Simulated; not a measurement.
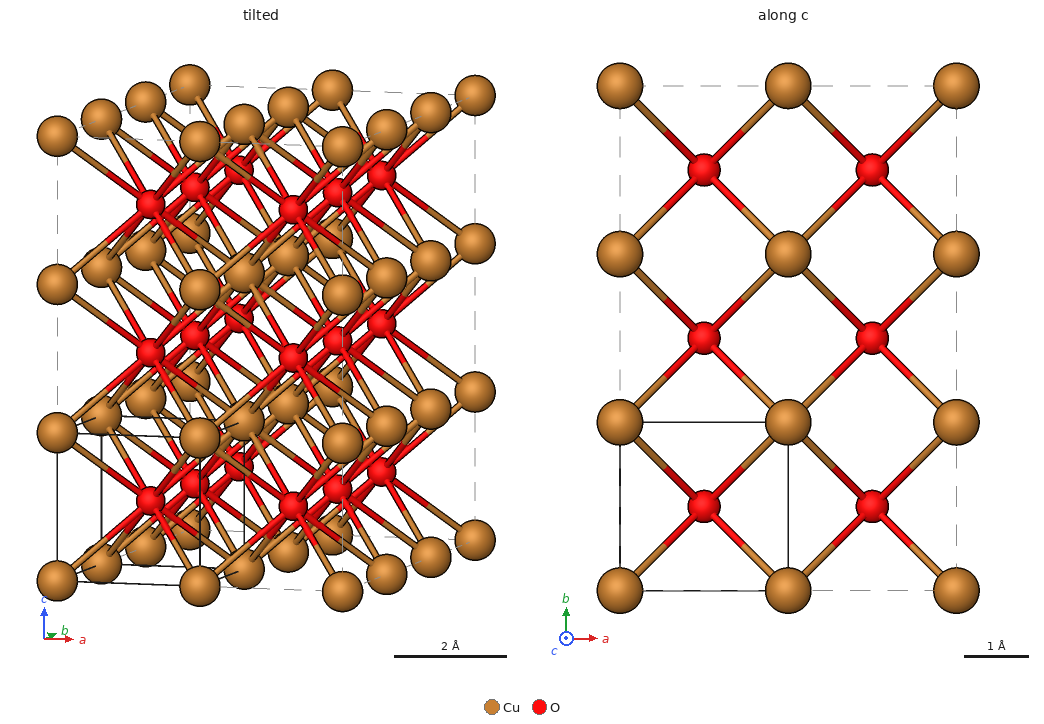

Ball-and-stick model, viewed slightly off an axis and along the c axis. The solid box is one conventional unit cell, and 2×3×3 cells are shown. Cell: a = 2.667 Å, b = 2.667 Å, c = 2.667 Å, α = 90.00°, β = 90.00°, γ = 90.00°.

Caption:

The compound is CuO. It belongs to space group Pm-3m (No. 221) and has a primitive cubic lattice. Type of structure: caesium chloride (CsCl, B2) type. In the cell are 1 Cu, 1 O, which makes 1 formula unit. Cu bonds to eight O in a cubic arrangement at about 2.3 Å. The O atoms are each bonded to eight Cu in a cubic arrangement at about 2.3 Å. Not all metal-metal contacts are counted. The bonds build a three-dimensional framework.

It goes back to a structure listed in the Materials Project. The cell was then strained or its atoms displaced on purpose. An electronic-structure calculation with the program was run on it.

At this level of theory the cell isn't at rest (stretched, at -5 GPa), so its distances can differ from those at equilibrium, the more so the softer the solid.

The PBE single point behind this (2 atoms in its input) took 5.9 s of wall time on one thread (processor not recorded). The program was a development build.
